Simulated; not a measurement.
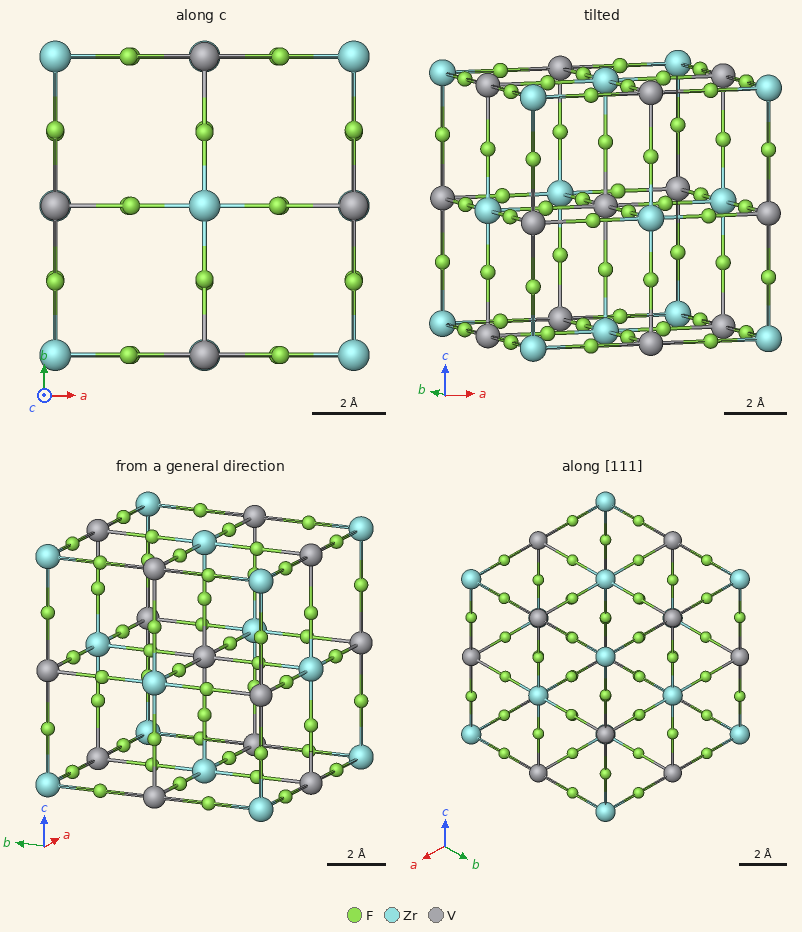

Ball-and-stick drawing of the structure, looking along the c axis, slightly off an axis, from a general direction and along [111]. The edges of the conventional unit cell are marked.

Cell parameters: a = 8.24 Å, b = 8.24 Å, c = 8.24 Å, α = 90.00°, β = 90.00°, γ = 90.00°.

Connected in the drawing: F–V up to 2.64 Å, F–Zr up to 2.55 Å (cut-off distances).

The composition is ZrVF₆.

### What are the crystal system and the lattice centring?

Face-centred cubic.

### What are the neighbours of V?

Each V has six F in an octahedral arrangement at about 2.1 Å.

### Describe the bonded network.

The bonds build a three-dimensional framework.

The geometry is that of a structure as deposited in the Crystallography Open Database, scaled to 104.6 % of the listed volume, without relaxation. A calculation with the program used it as input.

The run behind this (16 atoms in its input) needed 2.1 min on 2 threads (processor not recorded). The program was a development build.
